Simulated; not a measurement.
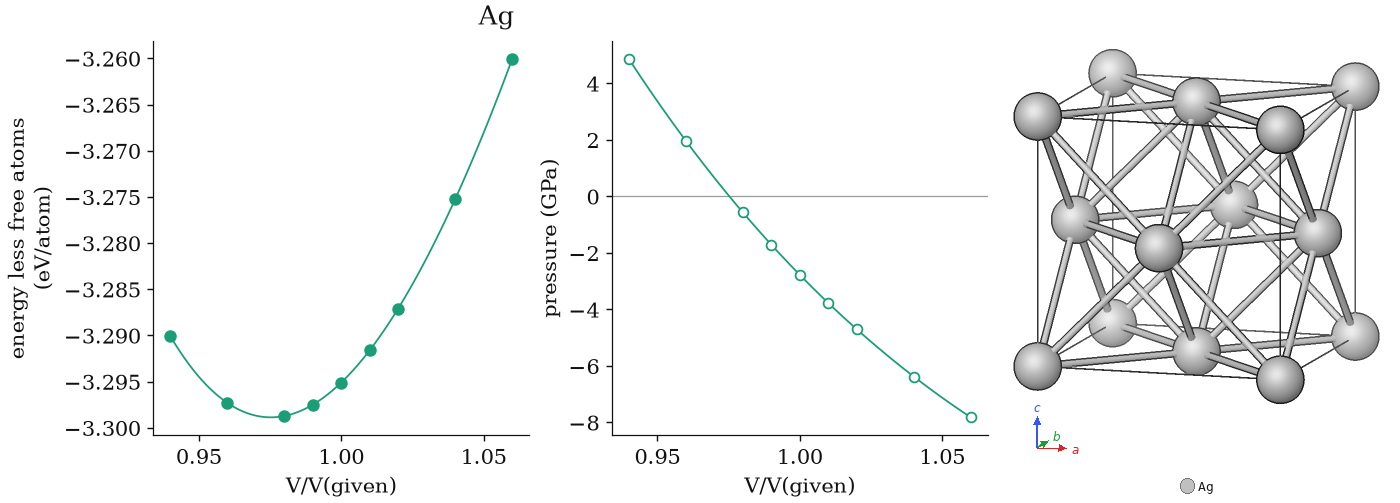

The figure shows the energy less free atoms and pressure against V/V(given) for Ag, space group Fm-3m (No. 225). The conventional cell is drawn beside the plot.

Structure:
```
Ag
1.0
     0.00000    2.04310    2.04310
     2.04310    0.00000    2.04310
     2.04310    2.04310    0.00000
Ag
1
Direct
  0.00000 0.00000 0.00000
```

Calculation: periodic Kohn-Sham DFT of a crystal at fixed atoms, scaled to the stated factor times the given cell; pressure positive in compression, energy less spherical unpolarised free atoms. Level: PBEsol.

```json
{"setting": "method", "value": "all-electron LAPW"}
{"setting": "relativity", "value": "scalar"}
{"setting": "k mesh", "value": "15×15×15"}
{"setting": "occupations", "value": "Fermi–Dirac"}
{"setting": "smearing width", "value": "0.03 eV"}
{"setting": "basis error target", "value": "0.5 (meV/atom)"}
{"setting": "nucleus", "value": "Gaussian"}
```

V(given) is 17.06 Å³/atom.

How stiff is the solid, and where is its volume at rest?

Answer. A third-order Birch–Murnaghan fit gives V0 = 16.63 Å³/atom, B0 = 119 GPa and B′ = 5.7.

Read off the course of the pressure.

Answer. It falls from 4.9 GPa at V/V(given) 0.94 to −7.8 GPa at 1.06, and changes sign near 0.98.

Run times: 9 timed runs behind this took 8 to 12 s of wall time each (median 8.6 s), on one thread of Arm Neoverse V2 or Intel Xeon Platinum 8488C (Sapphire Rapids). Launch command: `dft run input.yaml --threads 1 --pin off --max-ram 3072MiB --backend cpu --events-out ev --progress --plain --runs-dir out`. The hosts were shared, so the times are rough. The program was a development build.
